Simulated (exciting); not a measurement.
**A series of single points on Hf**

System: Hf (P6/mmm, 3 atoms in the cell).
Method: Kohn-Sham DFT of a periodic cell, PBEsol, all-electron LAPW+lo, shipped species files, no spin polarisation (exciting sodium).

The 7 runs differ only in the geometry, by an even scaling of the cell at fixed fractional positions. The structure derives from a Materials Project entry.

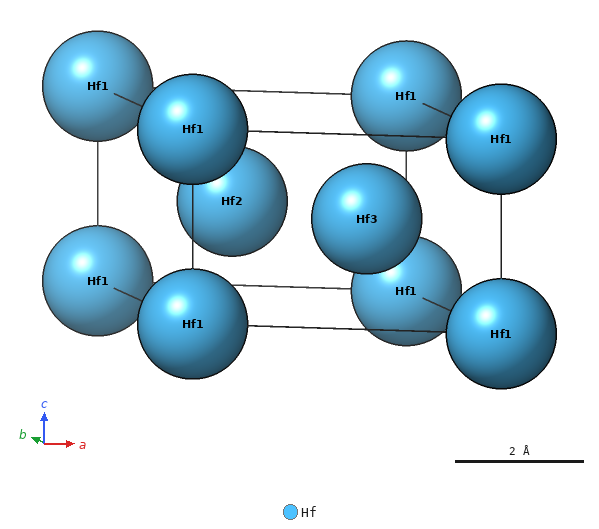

Figure 1. The structure of run 4 (spheres-only view of the cell of the calculation, seen slightly off an axis; atoms are numbered from 1 in the order of the input). An atom can appear more than once, as a periodic image.

### Input of run 4
```
<input>
  <title>Hf</title>
  <structure speciespath="./" tshift="false">
    <crystal scale="1">
      <basevect>9.377443778299 0.000000000000 0.000000000000</basevect>
      <basevect>-4.688721889150 8.121104534465 0.000000000000</basevect>
      <basevect>0.000000000000 0.000000000000 5.832133709488</basevect>
    </crystal>
    <species speciesfile="Hf.xml" rmt="2.3">
      <atom coord="0.000000000000 0.000000000000 0.000000000000"/>
      <atom coord="0.333333333300 0.666666666700 0.500000000000"/>
      <atom coord="0.666666666700 0.333333333300 0.500000000000"/>
    </species>
  </structure>
  <groundstate do="fromscratch" ngridk="6 6 9" rgkmax="9" gmaxvr="14" lmaxapw="10" lmaxmat="10" lmaxvr="8" xctype="GGA_PBE_SOL" stype="Fermi Dirac" swidth="0.00183747" nempty="24" ValenceRelativity="iora*" epsengy="1e-05" epspot="1e-05" maxscl="60" tforce="true" outputlevel="normal"/>
</input>
```

Command:
```bash
OMP_NUM_THREADS=1 exciting_smp
```

Run 6 has the same physical settings and fractional positions; its lattice vectors (Å) are:
```
   5.027631    0.000000    0.000000
  -2.513815    4.354056    0.000000
   0.000000    0.000000    3.126845
```

### Results, with one run withheld

| run | volume per atom (Å³) | free energy per atom, from the lowest run given (meV) |
| --- | --- | --- |
| 1 | 20.622 | 10.54 |
| 2 | 21.061 | 2.01 |
| 3 | 21.500 | 0.00 |
| 4 | 21.939 | 5.04 |
| 5 | 22.377 | 14.99 |
| 6 | 22.816 | ? |
| 7 | 23.255 | 51.00 |

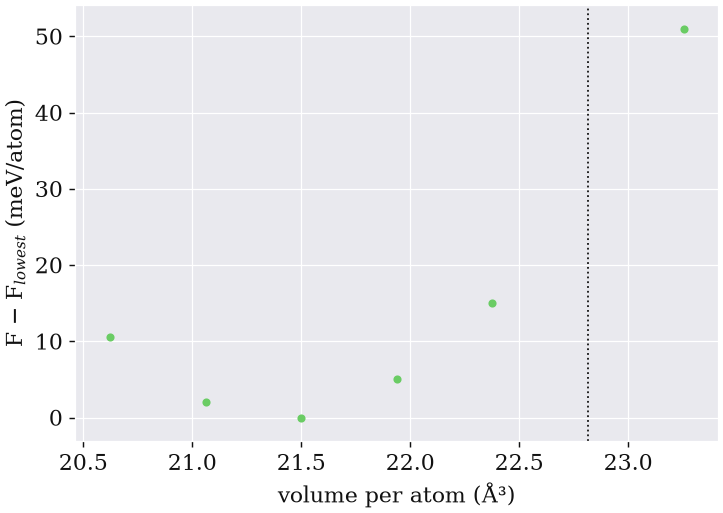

Figure 2. Free energy per atom of the runs given; the dotted line marks run 6.

Fit the runs given and predict run 6.

A cubic polynomial in V^(−2/3) (the Birch–Murnaghan form), fitted to the 6 runs given, misses them by at most 0.24 meV per atom. With x = V^(−2/3) − 0.12828 Å⁻², it reads F = 2.2664 − 3033.7 x + 1.03e+06 x² − 1.8677e+06 x³ (meV per atom). At run 6 it gives 30.66 meV per atom, and the run itself gives 30.43. The fit has its minimum at 21.394 Å³ per atom, where V d²F/dV² gives 115 GPa. Cell shape and fractional positions are held, so this is the stiffness under even scaling; the relaxed bulk modulus wasn't computed.

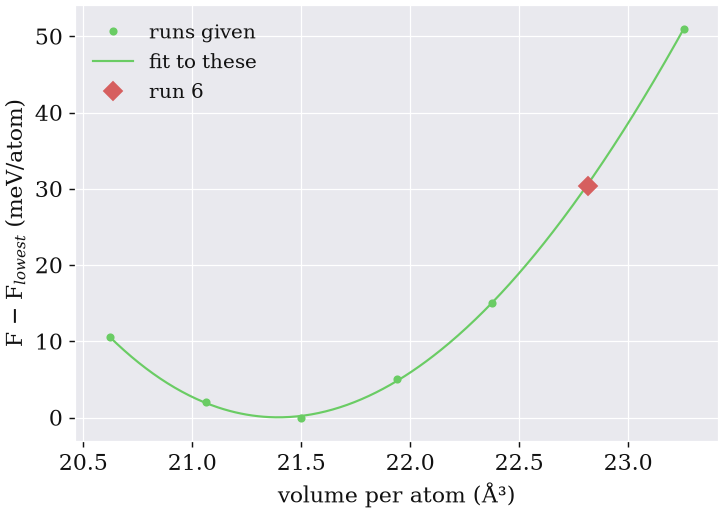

Figure 3. The fit and the withheld run.

### Some lines of the output (run 6)
```
[...]
 Total energy                               :    -45279.84603123
 Fermi energy                               :         0.37370746
 DOS at Fermi energy (states/Ha/cell)       :        87.45411816
 Absolute change in total energy   (target) :  0.324367E-04  ( 0.100000E-04)
 Total energy                               :    -45279.84602797
 Fermi energy                               :         0.37370748
 DOS at Fermi energy (states/Ha/cell)       :        87.45414829
 Absolute change in total energy   (target) :  0.326028E-05  ( 0.100000E-04)
 Total energy                               :    -45279.84603280
 DOS at Fermi energy (states/Ha/cell)       :        87.45415226
 Absolute change in total energy   (target) :  0.482795E-05  ( 0.100000E-04)
 Total energy                               :    -45279.84603294
 Fermi energy                               :         0.37370747
 DOS at Fermi energy (states/Ha/cell)       :        87.45414559
```

Notes: Spin–orbit coupling is left out, which matters for Hf.

Wall time of the runs with 3 atoms in the input: PBEsol equation of state (6 runs), 3.4 to 4.4 min each; PBEsol single point, 4 min. They ran on one thread of Arm Neoverse V2. The times give a sense of scale, and aren't a controlled comparison. The hosts were shared, so the times are rough.
